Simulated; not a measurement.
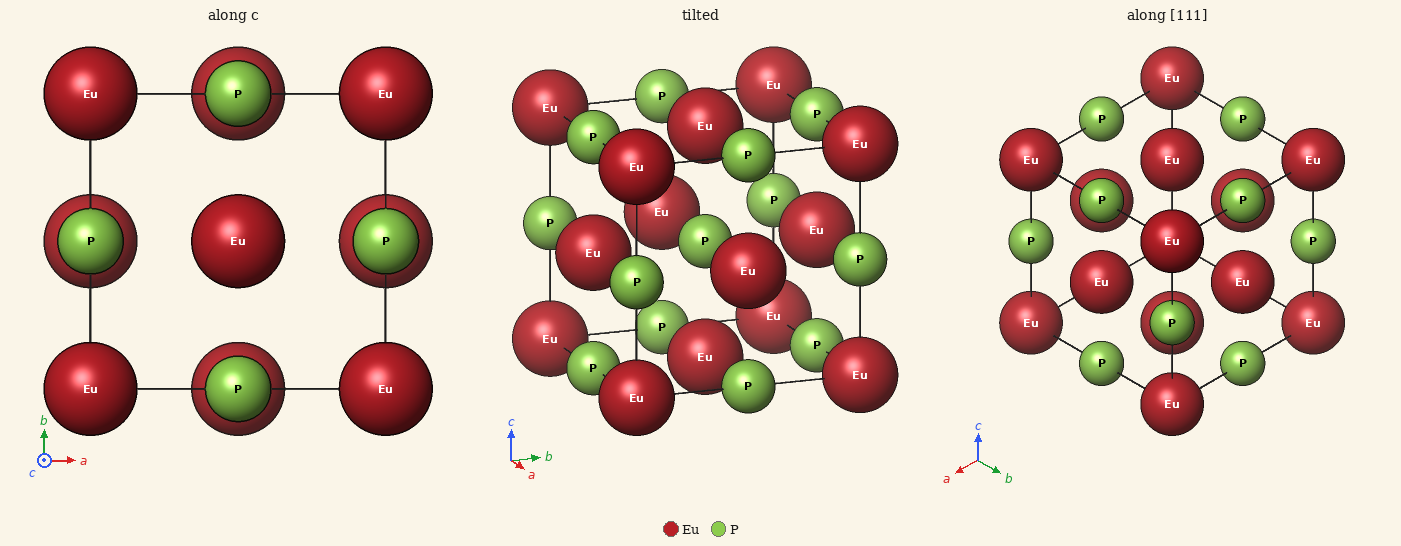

A spheres-only rendering, viewed along the c axis, slightly off an axis and along [111]. The frame is the conventional unit cell; atoms at its boundary are shown with their periodic copies.

Question: What is the chemical formula?

Answer: EuP. The cell holds 4 Eu, 4 P, counting shared atoms by their share.

Question: To which lattice type does it belong?

Answer: Face-centred cubic.

Question: What is the name of this structure type?

Answer: Rock salt (NaCl type).

It goes back to a structure listed in the Materials Project. Earlier steps of the study may have refined or changed the cell and positions. It went into a calculation with the program.

Timing: the run behind this (2 atoms in its input) took 1.9 s (wall time) on 3 threads of Arm Neoverse V1, with a peak memory of 0.36 GiB. The host was shared, and the program was a development build.
